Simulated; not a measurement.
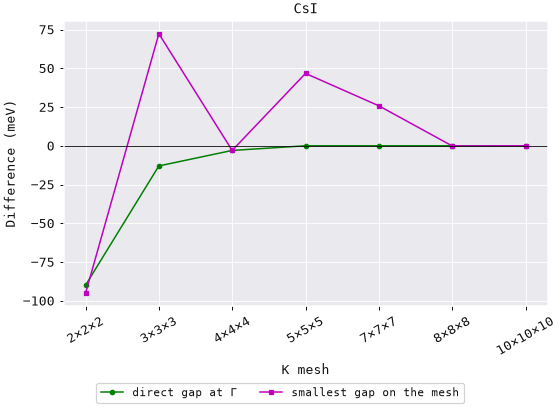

Gaps of CsI, space group P1, 2 atoms in the cell, atoms moved at random, drawn with an rms of 0.05 Å (a = 4.57 Å, b = 4.57 Å, c = 4.57 Å, α = 90.00°, β = 90.00°, γ = 90.00°) as the k mesh is raised, all else fixed. The plot shows differences from the last run, and for the smallest gap from the finest mesh that holds both band edges. Method: LDA, SPMS NC, no spin polarisation, no spin-orbit coupling, 408 eV cutoff, Fermi-Dirac smearing of 0.1 eV.

Question: Which k mesh is enough for 10 meV?

Answer: The direct gap at Γ starts −90 meV from the last run and stays within 10 meV of it from 4×4×4 on. The smallest gap needs the band edges (M and Γ) on the mesh. The meshes that have them give 3.433 eV (2×2×2), 3.526 eV (4×4×4), 3.529 eV (8×8×8) and 3.529 eV (10×10×10), the last being the best value; the others give 3.601 eV (3×3×3), 3.575 eV (5×5×5) and 3.554 eV (7×7×7).

```
  k mesh  direct gap at Γ (eV)  smallest gap on the mesh (eV)
   2×2×2                 3.524                          3.433
   3×3×3                 3.601                          3.601
   4×4×4                 3.611                          3.526
   5×5×5                 3.614                          3.575
   7×7×7                 3.614                          3.554
   8×8×8                 3.614                          3.529
10×10×10                 3.614                          3.529
```

Spin-orbit coupling is left out, which matters for Cs and I. LDA, GGA and most meta-GGA functionals understate gaps.

Time and hardware: 7 timed runs behind this took 0.83 to 45 s of wall time each (median 6.5 s), on 2 threads of Intel Xeon at 2.5 GHz (Skylake/Cascade Lake). Launch command: `dft run input.yaml --threads 2 --pin off --max-ram 5632MiB --backend cpu --events-out ev --progress --plain --runs-dir out`. The hosts were shared, and the program was a development build.
